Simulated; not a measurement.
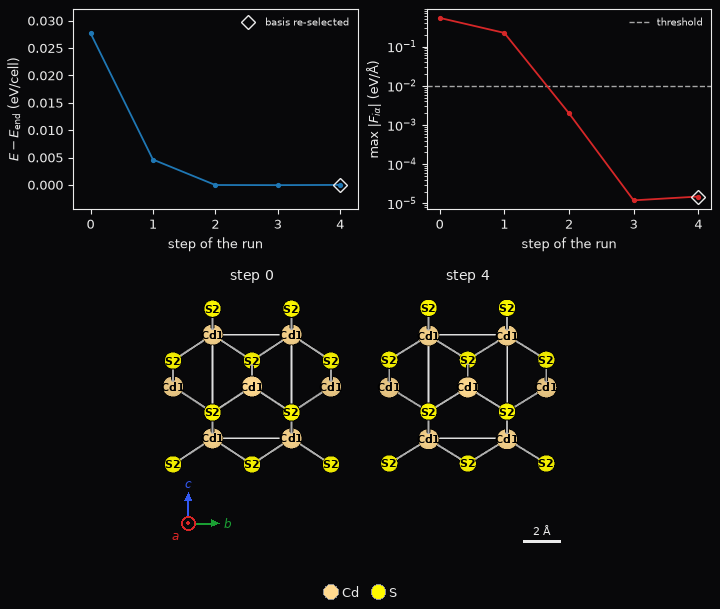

First and last geometry of a relaxation of solid CdS (set up in Imm2), with the history of the run. The picture is a ball-and-stick view of the conventional cell (2 times the calculation's cell), seen along the a axis. Lengths and directions refer to the drawn axes.

Case: film's bulk on the substrate's plane, third vector and atoms relaxed.

Method: DFT PBEsol, scalar-relativistic, plane waves, PAW.

Input file:
```yaml
crystal:
  lattice:
    - [3.9832742423, 0.0, 0.0]
    - [0.0, 5.6332004562, 0.0]
    - [1.9916371212, -2.8166002281, 2.1432257994]
  atoms:
    - { symbol: Cd, position: [0.0, 0.0, 0.0] }
    - { symbol: S, position: [0.5, 0.75, 0.0] }
basis:
  ecutwfc: 420
kpoints:
  mp_grid: { grid: [7, 5, 12] }
hamiltonian:
  xc: pbesol
scf:
  occupations: { method: gaussian, width: 0.02 }
output:
  forces: true
  stress: true
  eigenvalues: true
relax:
  adjacent_minimum: "off"
  f_tol: 0.01
  max_steps: 50
  cell: { fix: [a, b, gamma], stress_tol: 0.1 }
```

Command:
```bash
dft run input.yaml --threads 2 --pin off --max-ram 5120MiB --backend cpu --events-out ev --progress --plain --runs-dir out
```

> Read the history and describe the run.

It converged. The largest moves relative to the cell, 0.048 Å, are those of Cd1 and S2. S2 goes along +c. By element the largest moves are S 0.048 Å, Cd 0.048 Å. The drawn cell changes as follows: a unchanged at 3.983 Å, b 4.286 → 4.264 Å (−0.5 %), c unchanged at 5.633 Å; the volume changes by −0.5 %. Near-neighbour distances that change, for instance: Cd1–S2 2.565 → 2.504 Å, Cd1–S2 (another image) 2.439 → 2.496 Å. Among the angles between lasting bonds that change: S2–Cd1–S2 109.5° → 105.9°, Cd1–S2–Cd1 109.5° → 105.9°, S2–Cd1–S2 113.4° → 116.7°. The space group stays Imm2 (No. 44). After 3 accepted moves (4 points after the start) the energy has fallen by 27.7 meV per cell of the calculation. Largest force component: 0.54 eV/Å at the start, under 0.0001 eV/Å at the end. The pressure goes from 2.17 to 1.88 GPa. The SCF was repeated once at an unchanged geometry on a basis and grid sized afresh for the cell, which shifted the energy by less than 0.05 meV per cell of the calculation at most. Cost: 60 s on 2 threads of Intel(R) Xeon(R) Platinum 8259CL CPU @ 2.50GHz (Skylake/Cascade Lake), with other jobs on the host, peak memory 0.56 GiB.
